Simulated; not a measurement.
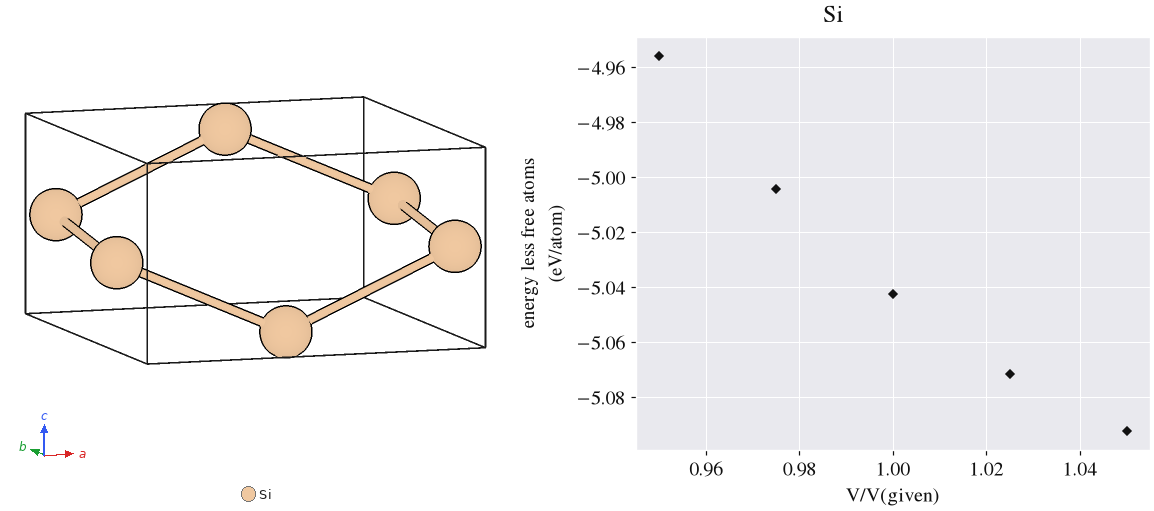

Plotted: energy less free atoms against V/V(given) for Si, space group Imma (No. 74). The conventional cell is drawn beside the plot.

The given structure:
```yaml
crystal:
  lattice:
    - [-2.25100, 2.36850, 1.27500]
    - [2.25100, -2.36850, 1.27500]
    - [2.25100, 2.36850, -1.27500]
  atoms:
    - { symbol: Si, position: [0.80700, 0.55700, 0.25000] }
    - { symbol: Si, position: [0.19300, 0.44300, 0.75000] }
```

Computed with an electronic-structure code: periodic Kohn-Sham DFT of a crystal at fixed atoms, scaled to the stated factor times the given cell; pressure positive in compression, energy less spherical unpolarised free atoms. Level: PBE.

- method: all-electron LAPW
- relativity: scalar
- k mesh: 16×16×16
- occupations: Fermi–Dirac
- smearing width: 0.05 eV
- basis error target: 0.5 (meV/atom)
- nucleus: Gaussian

V(given) is 13.60 Å³/atom.

From this curve and the settings, what does the calculation give for the pressure at the same points?

The pressure falls from 25.6 GPa at V/V(given) 0.950 to 8.0 GPa at 1.050.

| V/V(given) | pressure (GPa) |
| --- | --- |
| 0.950 | 25.6 |
| 0.975 | 20.4 |
| 1.000 | 15.7 |
| 1.025 | 11.7 |
| 1.050 | 8.0 |

Limits of the calculation: the volumes run don't bracket the minimum of the energy, so any equilibrium value is extrapolated; the atomic fractions, and in a volume scan the shape, are frozen while scaling, which makes layered, chain and framework solids too stiff.

Run times: 5 timed runs behind this (inputs of 2 atoms) took 54 to 58 s of wall time each (median 57 s), on one thread of Arm Neoverse V1 (where recorded). Launch command of the longest: `dft run input.yaml --threads 1 --pin off --max-ram 3072MiB --backend cpu --events-out ev --progress --plain --runs-dir out`. Some hosts were shared, and the program was a development build.
